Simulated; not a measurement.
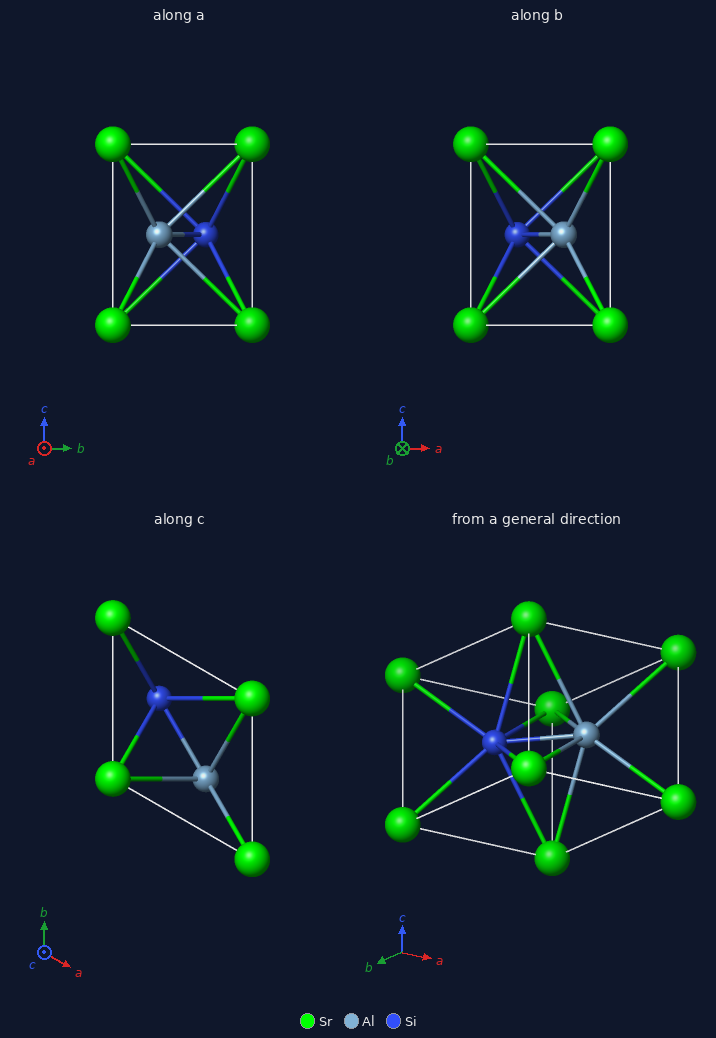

The image is a ball-and-stick drawing of a crystal, viewed along the a axis, along the b axis, along the c axis and from a general direction. The conventional unit cell is outlined; an atom on or near a face, edge or corner is repeated at each equivalent position.

Size of the cell: a = 4.25 Å, b = 4.25 Å, c = 4.78 Å, α = 90.00°, β = 90.00°, γ = 120.00°.

Determine the stoichiometry.

Answer. SrAlSi. The cell holds 1 Sr, 1 Al, 1 Si, counting shared atoms by their share.

Which of the 230 space groups is it?

Answer. P-6m2 (No. 187), with Sr on 1a, Al on 1f and Si on 1d.

How do the bonded atoms link up through the crystal?

Answer. With all bonds counted the structure is a three-dimensional framework. Leaving out the bonds to Sr, what remains is AlSi layers parallel to (001).

The cell started as a structure listed in the Materials Project. Earlier steps of the study may have refined or changed the cell and positions. A calculation with the program used it as input.

Timing: a run of the PBEsol single point behind this (3 atoms in its input) took 2 s (wall time) on one thread (processor not recorded). The program was a development build.
